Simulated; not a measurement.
Given this structure:

```cif
data_structure
_symmetry_space_group_name_H-M 'P 1'
_symmetry_Int_Tables_number 1
_cell_length_a 4.5219
_cell_length_b 4.5219
_cell_length_c 4.5219
_cell_angle_alpha 90.000
_cell_angle_beta 90.000
_cell_angle_gamma 90.000
_cell_volume 92.46
loop_
_atom_site_label
_atom_site_type_symbol
_atom_site_fract_x
_atom_site_fract_y
_atom_site_fract_z
_atom_site_occupancy
Si1 Si 0.00000 0.00000 0.00000 1
C1 C 0.25000 0.25000 0.25000 1
Si2 Si 0.00000 0.50000 0.50000 1
C2 C 0.25000 0.75000 0.75000 1
Si3 Si 0.50000 0.00000 0.50000 1
C3 C 0.75000 0.25000 0.75000 1
Si4 Si 0.50000 0.50000 0.00000 1
C4 C 0.75000 0.75000 0.25000 1
```

### Give a crystallographic description of this input.

Its composition is SiC. Its lattice is face-centred cubic, its space group F-43m (No. 216). In terms of structure types, this is zinc blende (sphalerite type). Atoms per cell: 8 (4 Si, 4 C). Around each Si lie four C in a tetrahedral arrangement at 1.96 Å. C bonds to four Si in a tetrahedral arrangement at 1.96 Å. The bonds build a three-dimensional framework.

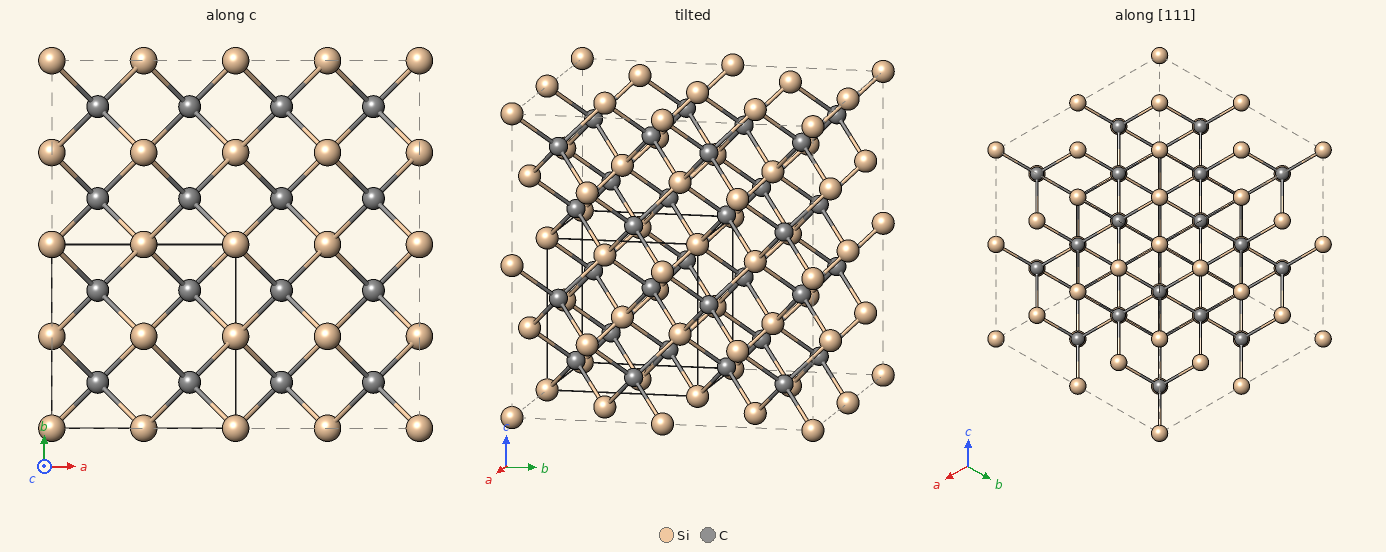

View along the c axis, slightly off an axis and along [111], drawn as a ball-and-stick model. The picture spans 2×2×2 cells, one conventional unit cell being drawn with solid lines. Colours: silicon light orange, carbon grey.

Provenance: a structure as deposited in the Crystallography Open Database. The cell was then strained or its atoms displaced on purpose. A calculation with the program used it as input.

At this level of theory the cell isn't at rest (stretched, at -20 GPa), so its distances can differ from those at equilibrium, the more so the softer the solid.

Time and hardware: the PBEsol single point behind this (2 atoms in its input) took 2.1 s of wall time on one thread (processor not recorded). Launch command: `dft run input.yaml --threads 1 --pin off --max-ram 1228MiB --backend cpu --events-out ev --progress --plain --runs-dir out`. The program was a development build.
